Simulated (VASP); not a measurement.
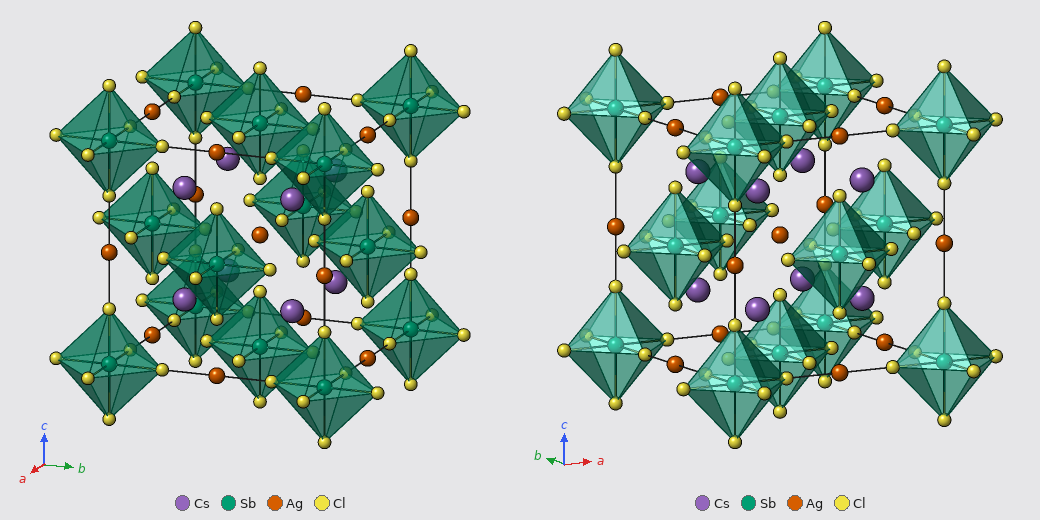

Polyhedra are drawn about Sb (bonds: Cl–Sb below 3 Å); other atoms are plain spheres. Two views of the same piece.

Cs₂AgSbCl₆ (space group Fm-3m, No. 225). Coordinates: an entry of the Crystallography Open Database, as set up for an electronic-structure calculation.

Sharing among the drawn polyhedra:

| site | polyhedron | corner-sharing neighbours | edge-sharing | face-sharing | bond (Å) |
| --- | --- | --- | --- | --- | --- |
| Sb | SbCl6 octahedron | 0 | 0 | 0 | 2.63 |

The octahedra are isolated from each other. Their corner atoms also have Ag and Cs as close neighbours (those links are not drawn).

The PBE single point behind this (10 atoms in its input) took 2.2 min of wall time on one MPI rank of AMD EPYC 9R45 (Zen 5). Command: `mpirun -np 1 vasp_std > vasp.out`. The host was shared with other jobs, which can slow a run.
